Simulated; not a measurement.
Cell and atoms:

```cif
data_structure
_symmetry_space_group_name_H-M 'C 2/c'
_symmetry_Int_Tables_number 15
_cell_length_a 5.0353
_cell_length_b 5.1365
_cell_length_c 5.1775
_cell_angle_alpha 90.000
_cell_angle_beta 91.629
_cell_angle_gamma 90.000
_cell_volume 133.86
loop_
_atom_site_label
_atom_site_type_symbol
_atom_site_symmetry_multiplicity
_atom_site_Wyckoff_symbol
_atom_site_fract_x
_atom_site_fract_y
_atom_site_fract_z
_atom_site_occupancy
Zr1 Zr 4 e 0.50000 0.75000 0.75000 1
O1 O 8 f 0.75000 0.00000 0.95300 1
```

Question: Give a crystallographic description of this input.

Answer: Chemical formula ZrO2. Space group C2/c (No. 15), lattice base-centred monoclinic. The cell has 12 atoms, namely 4 Zr, 8 O. About every Zr there are eight O in a distorted cubic arrangement at 2.06 to 2.39 Å. About every O there are four Zr in a distorted tetrahedral arrangement at 2.06 to 2.39 Å. Some metal-metal contacts may not be counted. The bonds build a three-dimensional framework.

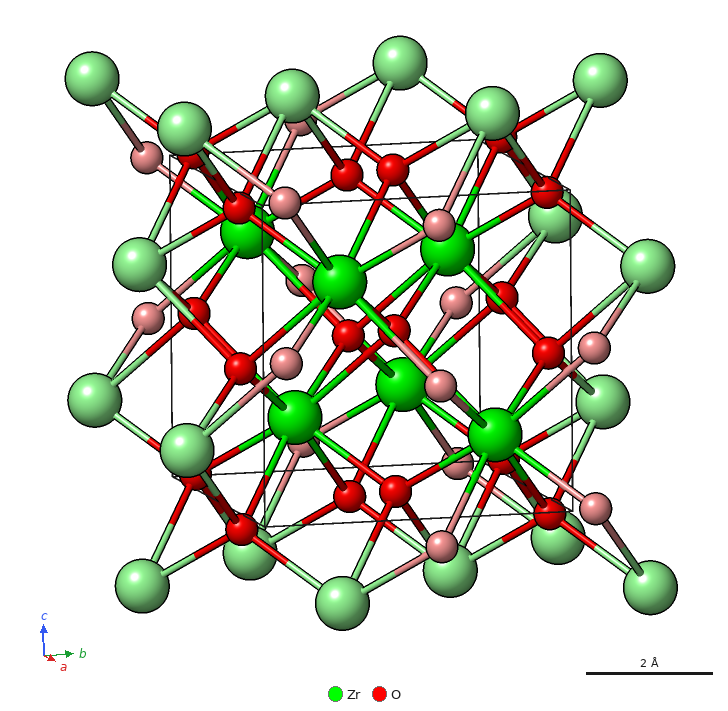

Drawn in the ball-and-stick manner and seen slightly off an axis. The parallelepiped is the conventional unit cell. The bonded neighbours beyond the faces are included, in fainter colours. Colours: zirconium green, oxygen red.

Origin of the cell: a structure as deposited in the Crystallography Open Database. The cell was then strained or its atoms displaced on purpose. It went into a calculation with the program.

The run behind this (6 atoms in its input) took 50 s of wall time on 2 threads of Arm Neoverse V2, with a peak memory of 0.72 GiB. Launch command: `dft run input.yaml --threads 2 --pin off --max-ram 8192MiB --backend cpu --events-out ev --progress --plain --runs-dir out`. The host was shared, and the program was a development build.
